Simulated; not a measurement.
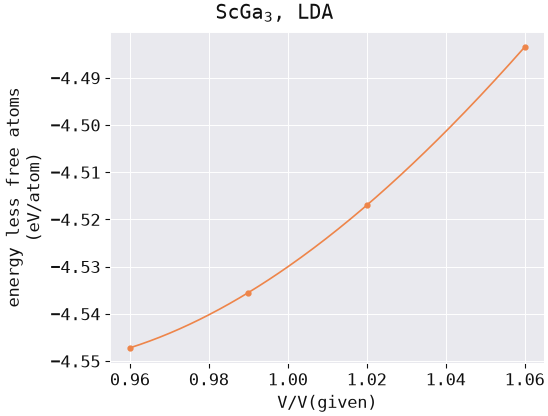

The picture above shows the energy less free atoms against V/V(given) for ScGa₃, space group Pm-3m (No. 221).

Starting cell:
```
CELL_PARAMETERS angstrom
4.09500 0.00000 0.00000
0.00000 4.09500 0.00000
0.00000 0.00000 4.09500
ATOMIC_POSITIONS crystal
Sc 0.00000 0.00000 0.00000
Ga 0.00000 0.50000 0.50000
Ga 0.50000 0.00000 0.50000
Ga 0.50000 0.50000 0.00000
```

Calculation: periodic Kohn-Sham DFT of a crystal at fixed atoms, scaled to the stated factor times the given cell, energy less spherical unpolarised free atoms. Level: LDA.

| setting | value |
| --- | --- |
| method | all-electron LAPW |
| relativity | scalar |
| k mesh | 9×9×9 |
| occupations | Fermi–Dirac |
| smearing width | 0.05 eV |
| basis error target | 1 (meV/atom) |
| nucleus | Gaussian |

V(given) is 17.17 Å³/atom.

> What does the energy less free atoms do across the range?

It rises from −4.5472 eV/atom at V/V(given) 0.96 to −4.4835 eV/atom at 1.06.

Note: the volumes run don't bracket the minimum of the energy, so any equilibrium value is extrapolated.

The computed values:

| V/V(given) | energy less free atoms (eV/atom) |
| --- | --- |
| 0.96 | −4.5472 |
| 0.99 | −4.5355 |
| 1.02 | −4.5170 |
| 1.06 | −4.4835 |

Timing: 4 timed runs behind this (inputs of 4 atoms) took 43 to 45 s of wall time each, on one thread of Arm Neoverse V1. Launch command: `dft run input.yaml --threads 1 --pin off --max-ram 4096MiB --backend cpu --events-out ev --progress --plain --runs-dir out`. The hosts were shared, and the program was a development build.
